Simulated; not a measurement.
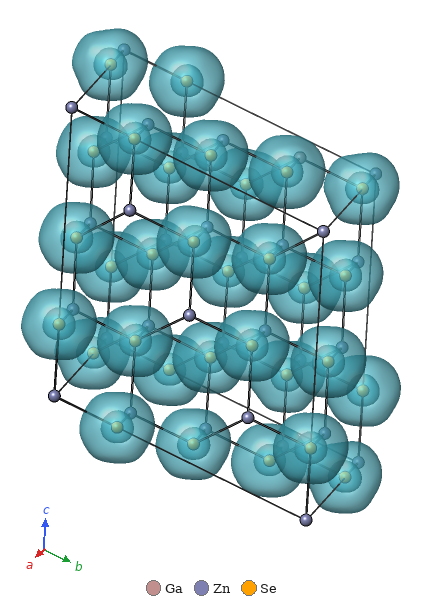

The picture shows: Zn$_{15}$GaSe$_{16}$ (cell charge +1, with a compensating background) (cell with a defect). Isosurface of the ELF at 0.65 (cyan), seen slightly off an axis. Core shells and regions of very low density are left out. Sticks mark near contacts.

Theory: DFT PBE, scalar-relativistic, plane waves, PAW.

In a PAW calculation such maps are meaningful between the atoms, not at the nuclei.

Input file:

```
crystal:
  lattice:
    - [5.7317610629, -5.7317610629, 5.7317610629]
    - [-5.7317610629, 5.7317610629, 5.7317610629]
    - [-5.7317610629, -5.7317610629, -5.7317610629]
  atoms:
    - { symbol: Ga, position: [0.25, 0.75, 0.0] }
    - { symbol: Zn, position: [0.5025966204, 0.75, 0.7481212084] }
    - { symbol: Zn, position: [0.75, 0.75, 0.5] }
    - { symbol: Zn, position: [-0.0018787916, 0.0025966204, 1.0] }
    - { symbol: Zn, position: [0.25, 0.0025966204, 0.7481212084] }
    - { symbol: Zn, position: [-0.0018787916, 0.75, 0.2525966204] }
    - { symbol: Zn, position: [0.75, 0.25, 0.0] }
    - { symbol: Zn, position: [0.5018787916, 0.0018787916, 0.504475412] }
    - { symbol: Zn, position: [0.754475412, 0.0018787916, 0.2518787916] }
    - { symbol: Zn, position: [-0.0025966204, 0.245524588, 0.7474033796] }
    - { symbol: Zn, position: [0.5025966204, 0.4981212084, 0.0] }
    - { symbol: Zn, position: [0.25, 0.25, 0.5] }
    - { symbol: Zn, position: [0.745524588, 0.4974033796, 0.7474033796] }
    - { symbol: Zn, position: [0.5018787916, 0.254475412, 0.2518787916] }
    - { symbol: Zn, position: [-0.0025966204, 0.4974033796, 0.495524588] }
    - { symbol: Zn, position: [0.25, 0.4981212084, 0.2525966204] }
    - { symbol: Se, position: [0.25, 0.0113510966, 0.0] }
    - { symbol: Se, position: [0.5003980731, 0.0003980731, 0.7523670201] }
    - { symbol: Se, position: [0.7480310531, -0.0023670201, 0.4980310531] }
    - { symbol: Se, position: [-0.0003980731, 0.2519689469, 0.0] }
    - { symbol: Se, position: [0.25, 0.2519689469, 0.7496019269] }
    - { symbol: Se, position: [0.0023670201, 0.0003980731, 0.2503980731] }
    - { symbol: Se, position: [0.7519689469, 0.4996019269, 0.0] }
    - { symbol: Se, position: [0.4976329799, 0.2480310531, 0.4980310531] }
    - { symbol: Se, position: [0.7480310531, 0.2480310531, 0.2476329799] }
    - { symbol: Se, position: [-0.0113510966, 0.4886489034, 0.7386489034] }
    - { symbol: Se, position: [0.5113510966, 0.75, 0.0] }
    - { symbol: Se, position: [0.25, 0.4996019269, 0.5019689469] }
    - { symbol: Se, position: [0.7519689469, 0.75, 0.7496019269] }
    - { symbol: Se, position: [0.5003980731, 0.5023670201, 0.2503980731] }
    - { symbol: Se, position: [-0.0003980731, 0.75, 0.5019689469] }
    - { symbol: Se, position: [0.25, 0.75, 0.2613510966] }
  host:
    lattice:
      - [0.0, 2.8658805314, 2.8658805314]
      - [2.8658805314, 0.0, 2.8658805314]
      - [2.8658805314, 2.8658805314, 0.0]
    atoms:
      - { symbol: Zn, position: [0.0, 0.0, 0.0] }
      - { symbol: Se, position: [0.75, 0.75, 0.75] }
total_charge: 1
basis:
  ecutwfc: 420
  xc_grid: 2
kpoints:
  mp_grid: { grid: [2, 2, 2], shift: [0.5, 0.5, 0.5] }
hamiltonian:
  xc: pbe
scf:
  occupations: { method: gaussian, width: 0.02 }
output:
  forces: true
  stress: false
  eigenvalues: true
  charged_corrections:
    defect_position: [0.25, 0.75, 0.0]
    epsilon: [[10.7895, 0.0, 0.0], [0.0, 10.7895, 0.0], [0.0, 0.0, 10.7895]]
  write_density: true
  write_potential: true
  elf: true
  volumetric_format: npy
relax:
  adjacent_minimum: "off"
  f_tol: 0.03
  max_steps: 40
```

Command:

```sh
dft run input.yaml --threads 8 --pin off --max-ram 16384MiB --backend cpu --events-out ev --progress --plain --runs-dir out
```

The fields are those of the run's last geometry, not of the input's.

Q: Describe the localisation domains.

A: The ELF exceeds this value in four regions on Se in which the atom's valence shell and bonds are merged and twelve regions wrapped around Se (the valence shell of each), counted in one cell of 32 atoms. Any copies at cell faces, edges or corners count once. Along the contacts the grid gives the following. Zn–Se (2.47 Å): the ELF is about 0.60 at the midpoint. Ga–Se (2.47 Å): the ELF is about 0.70 at the midpoint.

The PBE relaxation behind this (32 atoms in its input) needed 43 s (wall time) on 8 threads of Arm Neoverse V2, with a peak memory of 2.4 GiB. The machine was shared, so the time is rough. The program was a development build.
